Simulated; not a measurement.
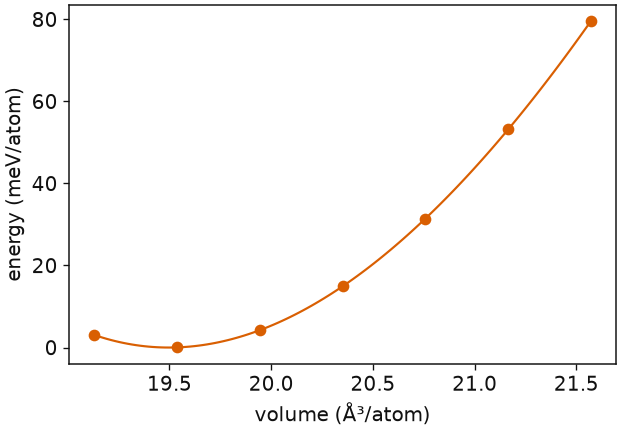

Plotted: energy against volume for TaS₂, space group R3m (No. 160).

Starting cell:
```cif
data_structure
_symmetry_space_group_name_H-M 'P 1'
_symmetry_Int_Tables_number 1
_cell_length_a 6.6153
_cell_length_b 6.6153
_cell_length_c 6.6153
_cell_angle_alpha 29.223
_cell_angle_beta 29.223
_cell_angle_gamma 29.223
_cell_volume 61.05
loop_
_atom_site_label
_atom_site_type_symbol
_atom_site_fract_x
_atom_site_fract_y
_atom_site_fract_z
_atom_site_occupancy
Ta1 Ta 0.16675 0.16675 0.16675 1
S1 S 0.41845 0.41845 0.41845 1
S2 S 0.58181 0.58181 0.58181 1
```

How it was computed, with an electronic-structure code: all-electron LAPW DFT, no spin polarisation; energies at scaled volumes of the given cell, shape and fractions fixed, counted from the fit's minimum, third-order Birch-Murnaghan fit. Level: LDA.

k mesh 9×9×9; occupations Fermi–Dirac; smearing width 0.05 eV; potentials all electron LAPW, scalar relativistic; program settings basis error eV/atom 0.002.

This calculation gives: equilibrium volume 19.50 Å³/atom and bulk modulus 138 GPa.

Now the level changes from LDA to PBEsol. What happens?

The equilibrium volume rises from 19.50 to 19.91 Å³/atom (+2.1 %) and the bulk modulus falls from 138 to 131 GPa (−5.1 %).

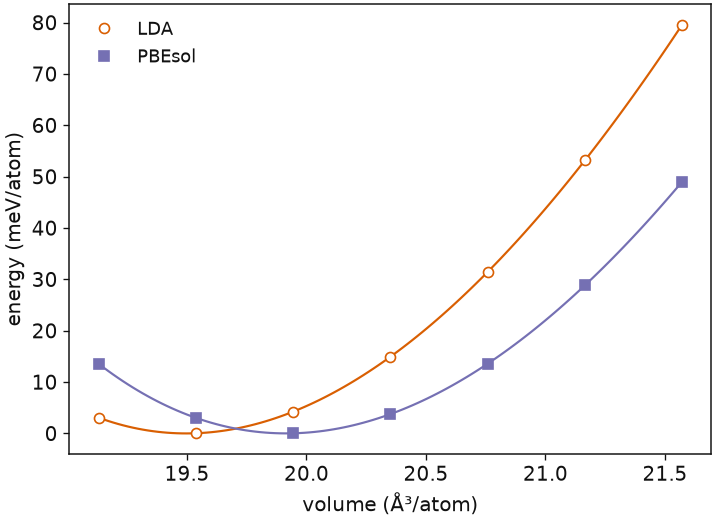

The two results together.

For both, limits of the calculation: the atomic fractions, and in a volume scan the shape, are frozen while scaling, which makes layered, chain and framework solids too stiff.

V0 and the bulk modulus come from third-order Birch–Murnaghan fits.

Wall time of the runs with 3 atoms in the input: LDA equation of state, 5 min; PBEsol equation of state, 5.4 min. They ran on 2 threads of Intel Xeon Platinum 8375C (Ice Lake). The times give a sense of scale, and aren't a controlled comparison. The hosts were shared with other jobs. The program was a development build.
